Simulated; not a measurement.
## A series of single points on GaP

System: GaP (Imm2, 2 atoms in the cell).
Method: DFT PBE, scalar-relativistic, plane waves, PAW, PAW set soft_1, no spin polarisation.

The 6 runs differ only in the geometry, by a strain of the cell at fixed fractional positions. Against run 3, the strain is εxx = −0.5 η, εyy = η and εzz = −0.5 η. The structure derives from an entry of the Crystallography Open Database.

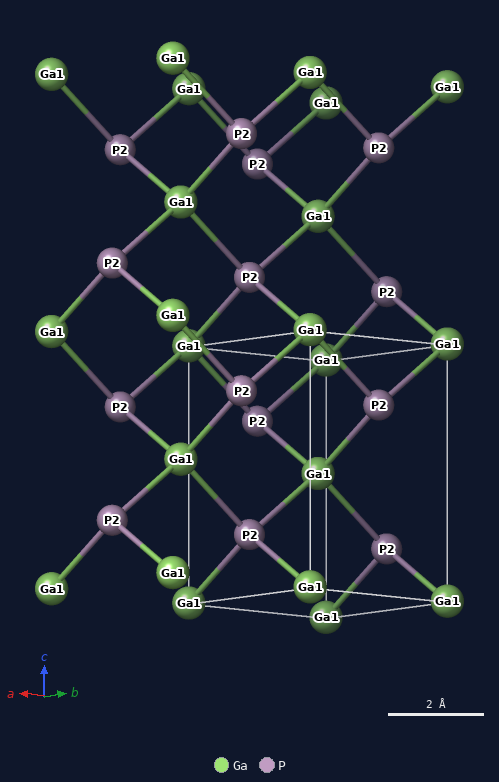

Figure 1. The structure of run 3 (ball-and-stick view of the cell 2 times as large as that of the calculation, set on its symmetry axes, repeated 2 × 1 × 2, seen at an oblique angle; atoms are numbered from 1 in the order of the input).

## Input of run 3
```yaml
crystal:
  lattice:
    - [0.0, 2.752791938, 2.752791938]
    - [2.752791938, 0.0, 2.752791938]
    - [2.752791938, 2.752791938, 0.0]
  atoms:
    - { symbol: Ga, position: [-0.0047041706, 0.0047041706, 0.0047041706] }
    - { symbol: P, position: [0.7605892493, 0.7394107507, 0.7394107507] }
basis:
  ecutwfc: 420
kpoints:
  mp_grid: { grid: [8, 8, 8] }
hamiltonian:
  xc: pbe
  pseudopotentials: { kind: paw, paw: { folder: soft_1 } }
scf:
  occupations: { method: gaussian, width: 0.05 }
output:
  forces: true
  stress: true
  eigenvalues: true
```

Command:
```bash
dft run input.yaml --threads 1 --pin off --max-ram 2048MiB --backend cpu --events-out ev --progress --plain --runs-dir out
```

Lattice vectors (Å) and fractional positions of run 3:
```
   0.000000    2.752792    2.752792
   2.752792    0.000000    2.752792
   2.752792    2.752792    0.000000
Ga -0.004704  0.004704  0.004704
P   0.760589  0.739411  0.739411
```

Run 2 differs from it as follows:
```diff
-    - [0.0, 2.752791938, 2.752791938]
-    - [2.752791938, 0.0, 2.752791938]
-    - [2.752791938, 2.752791938, 0.0]
+    - [0.0, 2.6886518858, 2.7848619641]
+    - [2.7848619641, 0.0, 2.7848619641]
+    - [2.7848619641, 2.6886518858, 0.0]
```

## Results, with one run withheld

| run | strain parameter η (%) | free energy per atom, from the lowest run given (meV) | pressure (GPa) | gap on the mesh (eV) |
| --- | --- | --- | --- | --- |
| 1 | −7.0000 | 32.56 | 0.36 | 0.64 |
| 2 | −2.3300 | ? | ? | ? |
| 3 | 0.0000 | 0.00 | 0.27 | 1.25 |
| 4 | 2.3300 | 3.53 | 0.26 | 1.24 |
| 5 | 4.6700 | 15.47 | 0.29 | 1.14 |
| 6 | 7.0000 | 36.33 | 0.34 | 0.99 |

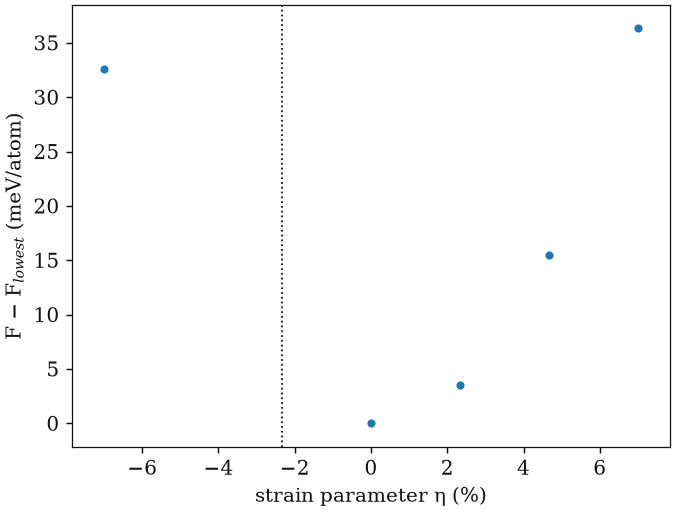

Figure 2. Free energy per atom of the runs given; the dotted line marks run 2.

Fit the runs given and predict run 2.

A cubic polynomial in the coordinate, fitted to the 5 runs given, misses them by at most 0.01 meV per atom. With x = η − 1.4000, it reads F = 1.167 + 1.8559 x + 0.7403 x² + 0.0088622 x³ (meV per atom). At run 2 it gives 4.08 meV per atom, and the run itself gives 4.13. The fit has its minimum at η = 0.1170 %. The gap on the mesh lies between 0.64 eV (run 1) and 1.25 eV (run 3); run 2 has 1.19 eV. These are gaps of this functional on this mesh, which can miss the band edges; they aren't the measured gap.

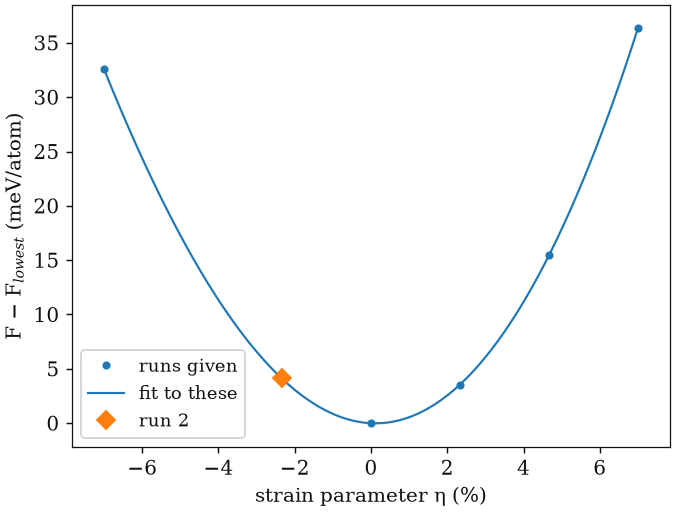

Figure 3. The fit and the withheld run.

## Output, shortened to warnings, some set-up lines, iterations and results (run 2)
```
Basis set: ecut = 420 eV, 845 PW (Γ), exchange–correlation on 54×54×54 points (8 copies of the dense FFT grid, shifted against one another)
Symmetry: 2 space group operations
k-points: 150 of 512 (time reversal used)
Initial density: superposition of atomic densities (chi_scale 0.1, normalization cell, long waves kept (reshape's long-wave potential 0.00 eV rms))
[...]
SCF iter   1: F=—  HF=-4539.663891 eV  |F-HF|=—  |Δ(HF+E_count)|=         —  Δρ=4.53e-2  dr2=6.88e-1  ethr=3.10e-3  ⟨swp⟩=6.3  Hψ=13515  notcnv=0
SCF iter   2: F=—  HF=-4539.528529 eV  |F-HF|=—  |Δ(HF+E_count)|=   1.35e-1  Δρ=2.12e-2  dr2=1.02e-1  ethr=3.10e-3  ⟨swp⟩=2.1  Hψ=3881  notcnv=0
SCF iter   3: F=—  HF=-4539.524943 eV  |F-HF|=—  |Δ(HF+E_count)|=   3.59e-3  Δρ=5.73e-3  dr2=1.33e-2  ethr=5.67e-4  ⟨swp⟩=3.0  Hψ=3903  notcnv=0
SCF iter   4: F=—  HF=-4539.521520 eV  |F-HF|=—  |Δ(HF+E_count)|=   3.42e-3  Δρ=2.13e-3  dr2=7.70e-4  ethr=7.42e-5  ⟨swp⟩=2.0  Hψ=3902  notcnv=0
SCF iter   5: F=—  HF=-4539.521122 eV  |F-HF|=—  |Δ(HF+E_count)|=   3.98e-4  Δρ=4.41e-4  dr2=3.35e-5  ethr=4.28e-6  ⟨swp⟩=2.5  Hψ=3207  notcnv=0
SCF iter   6: F=—  HF=-4539.521142 eV  |F-HF|=—  |Δ(HF+E_count)|=   2.02e-5  Δρ=4.22e-5  dr2=3.51e-7  ethr=1.86e-7  ⟨swp⟩=2.7  Hψ=3179  notcnv=0
SCF iter   7: F=-4539.521143 eV  HF=-4539.521143 eV  |F-HF|=1.84e-8  |Δ(HF+E_count)|=   8.64e-8  Δρ=5.54e-6  dr2=1.00e-8  ethr=5.56e-10  ⟨swp⟩=6.9  Hψ=10957  notcnv=0
SCF 1 converged in 7 iterations: F = -4539.521143 eV  dr2 = 1.00e-8
SCF converged after 7 iterations
Free energy (F): -4539.521143 eV
Harris-Foulkes:  -4539.521143 eV  (|F-HF|=1.84e-8)
Internal energy: -4539.521143 eV  (E = F + TS)
E sigma→0 (E₀):  -4539.521143 eV
Fermi energy:    7.571520 eV
--- Per-component energies (eV) ---
  E_band       = -64.024778
  E_kinetic    = 179.951840
  E_local      = -1695.734038  (includes V_loc(G=0)·N_el)
  E_nonlocal   = -60.242609
  E_hartree    = 1022.113974
  E_xc         = -135.934524
  E_vxc        = -116.619036  (∫ρ·V_xc dr)
  E_paw        = -2550.175364  (= ΣΔE_a)
  E_vpaw       = -415.606048  (= ΣTr[D̂ρ^β])
  E_aug_tail   = -0.000210  (compensation charges beyond the density's cutoff)
  E_ewald      = -1299.500211
  E_smearing   = -0.000000  (= −TS)
  E_closure    = 0.000000  (closes the sum)
  Σ components = -4539.521143   (vs F -4539.521143, Δ=0.00e0)
--- Forces (eV/Å), atoms counted from 1 ---
  atom   1  Ga    -0.79367238     0.00000000     0.00000000
  atom   2  P      0.79365749    -0.00000000     0.00000000
  max |Σ_I F_I| component: 1.49e-5 eV/Å
--- Stress (GPa, compression-positive) ---
       -0.684324       0.000000      -0.000000
        0.000000       1.959384      -2.187450
       -0.000000      -2.187450      -0.407689
  P = ⅓ Tr σ = 0.2891 GPa (2.891 kbar)
```

Run times: 6 timed runs behind this (PBE single point; inputs of 2 atoms) took 5.8 to 8.2 s of wall time each (median 8.1 s), on one thread of Intel Xeon Platinum 8259CL (Skylake/Cascade Lake). The hosts were shared with other jobs. The program was a development build.
